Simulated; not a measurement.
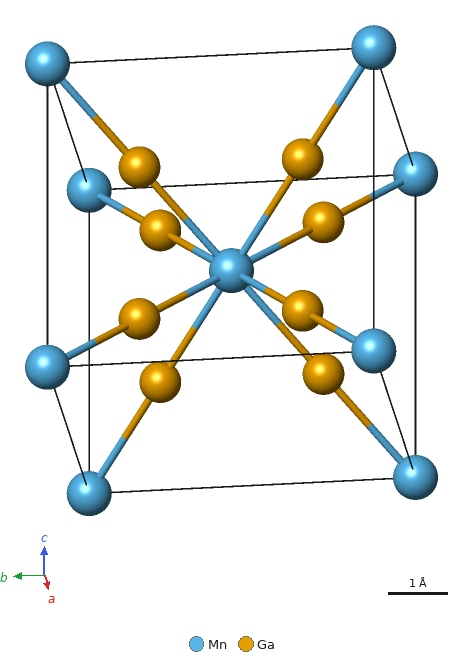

Normal modes of a crystal of MnGa4, space group Im-3m (No. 229), at the zone centre. Style: ball-and-stick. Shown: the conventional cell (2 times the calculation's cell), from a free direction. Lengths and directions refer to the drawn axes.

The calculation used an electronic-structure code, DFT PBE, scalar-relativistic, plane waves, PAW.

Input
```yaml
crystal:
  lattice:
    - [-2.7988545152, 2.7988545152, 2.7988545152]
    - [2.7988545152, -2.7988545152, 2.7988545152]
    - [2.7988545152, 2.7988545152, -2.7988545152]
  atoms:
    - { symbol: Mn, position: [0.0, 0.0, 0.0], spin: 0.74 }
    - { symbol: Ga, position: [0.0, 0.0, 0.5] }
    - { symbol: Ga, position: [0.0, 0.5, 0.0] }
    - { symbol: Ga, position: [0.5, 0.0, 0.0] }
    - { symbol: Ga, position: [0.5, 0.5, 0.5] }
basis:
  ecutwfc: 420
kpoints:
  mp_grid: { grid: [10, 10, 10] }
hamiltonian:
  xc: pbe
scf:
  occupations: { method: gaussian, width: 0.2 }
output:
  eigenvalues: true
  populations: true
magnetization:
  spin_polarized: true
phonons:
  method: dfpt
  eigenvectors: true
```

Launched with:
```bash
dft run input.yaml --threads 1 --pin off --max-ram 2560MiB --backend cpu --events-out ev --progress --plain --runs-dir out
```

The frequencies depend somewhat on the k-mesh and the smearing.

**List the optical modes.**

The calculation's cell holds 5 atoms, so there are 12 optical modes, in 5 levels. The optical modes span E_u + T₂u + 2T₁u + A₂u. No level is unstable.

| level | symmetry | frequency (cm⁻¹) | activity |
| --- | --- | --- | --- |
| 1 | E_u | 52 | silent |
| 2 | T₂u | 149 | silent |
| 3 | T₁u | 176 | infrared-active |
| 4 | A₂u | 192 | silent |
| 5 | T₁u | 326 | infrared-active |

In this calculation the crystal has no gap, so free carriers would screen its infrared response.

The modes drawn as arrows (one member of each degenerate set):

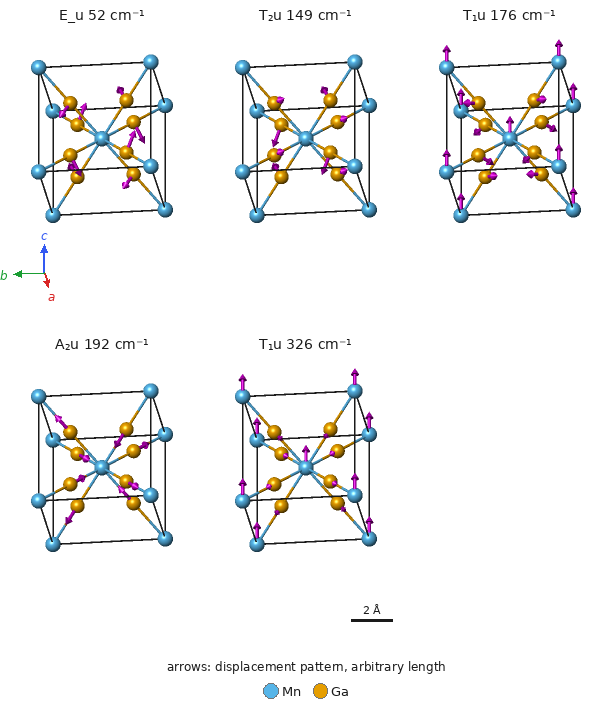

Timing: the PBE phonon run behind this took 5.8 min of wall time on one thread of AMD EPYC 9R45 (Zen 5), with a peak memory of 2.4 GiB. The host was shared, and the program was a development build.
